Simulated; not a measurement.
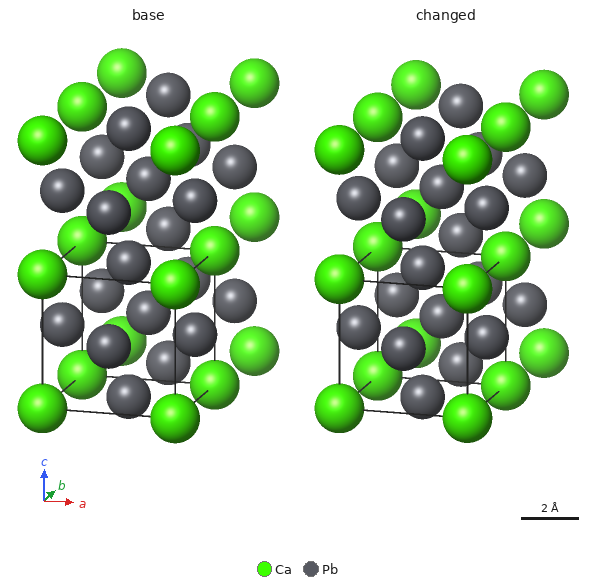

Left: a symmetric starting cell of CaPb3. Right: the same structure after one change, at the same scale. A spheres-only model of the cell of the calculation, repeated 1 × 2 × 2 with one cell outlined, seen slightly off an axis.

Method: DFT r2SCAN, scalar-relativistic, plane waves, PAW. (plane-wave cutoff 500 eV; k-point mesh 10 × 10 × 10; occupations gaussian; smearing width 0.1 eV; no spin polarisation)

What distinguishes the right structure from the left one?

Answer. All lengths are scaled by −3.5 % (volume −10.2 %), the atoms keeping their fractional coordinates. No relaxation follows. The starting cell wasn't computed here and needn't be at equilibrium, so pressure and forces aren't due to the change alone.

What does the change do?

Answer. Near-neighbour distances before and after: Ca–Pb 3.458 → 3.337 Å, Pb–Pb 3.458 → 3.337 Å. The space group stays Pm-3m (No. 221). The pressure is 6.8 GPa (not all of it need come from the change, since the unchanged cell can be under pressure at this level too). All forces vanish by symmetry.

Run time: the r2SCAN single point behind this (4 atoms in its input) took 54 s (wall time) on one thread (processor not recorded). The program was a development build.
